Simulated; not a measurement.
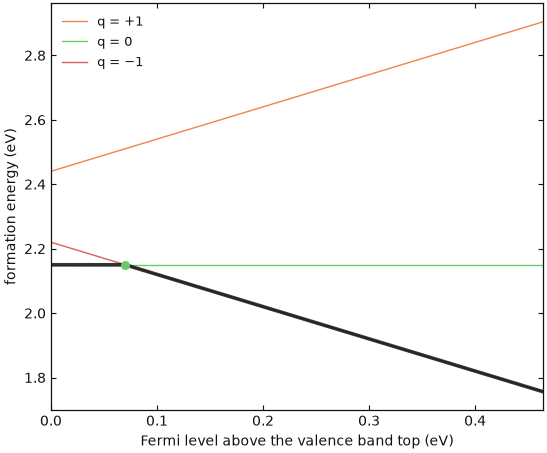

The picture above shows the formation energy of each charge state against the Fermi level for substitution (removed Si, added Cu) in Si. The thick line follows the lowest charge state; the axis spans the host's computed gap.

Structure:
```
CELL_PARAMETERS angstrom
0.00000 2.71690 2.71690
2.71690 0.00000 2.71690
2.71690 2.71690 0.00000
ATOMIC_POSITIONS crystal
Si 0.25000 0.25000 0.25000
Si 0.00000 0.00000 0.00000
```

Method: charge states of a point defect in a periodic supercell, each relaxed, energies over the elements' standard states with the Fermi level at the host's valence band top, point-charge and potential alignment terms added, no band filling term, levels over that top; plane waves with PAW datasets; energies extrapolated to zero smearing. Level: PBEsol, allowed.

```
                   setting                                                  value
   host atoms in supercell                                                     32
               wave cutoff                                                 420 eV
                    k mesh                                                  3×3×3
               occupations                                               Gaussian
            smearing width                                                0.02 eV
                   k shift                                 (0, 0, 0) (mesh steps)
        start displacement                                                 0.05 Å
               defect kind                                           substitution
           removed element                                                     Si
             added element                                                     Cu
              defect place  (0.25, 0.25, 0.25) (fraction of the host cell vector)
                  host gap                                               0.464 eV
static dielectric xx yy zz                                  (13.29, 13.29, 13.29)
```

At which Fermi levels does the stable charge change?

The stable charge changes at 0.07 eV (0/−1) above the valence band top.

Which charge is stable in p-type, intrinsic and n-type conditions?

Of the charges run, the lowest is 0 at the valence band top, −1 at mid-gap and −1 at the conduction band bottom, 0.46 eV higher.

What is the formation energy at mid-gap?

With the Fermi level at mid-gap the formation energy is 2.0 eV against the elements' standard states.

Limits of the calculation: bands overlap; charged cell in a neutralising background; coarse k mesh; fractional moment from partly filled bands; narrow smearing for a metal; potential alignment in doubt; random start near the defect, other minima possible; small supercell; starting moments lost.

Wall time of the runs with 32 atoms in the input: PBEsol single point, 5.3 s on 4 threads of Arm Neoverse V2; PBEsol relaxation (3 runs), 4.4 to 13 min each on 4 threads of Intel Xeon Platinum 8259CL (Skylake/Cascade Lake). Launch command of the longest: `dft run input.yaml --threads 4 --pin off --max-ram 10240MiB --backend cpu --events-out ev --progress --plain --runs-dir out`. This isn't a like-for-like benchmark. The machines were shared, and the program was a development build.
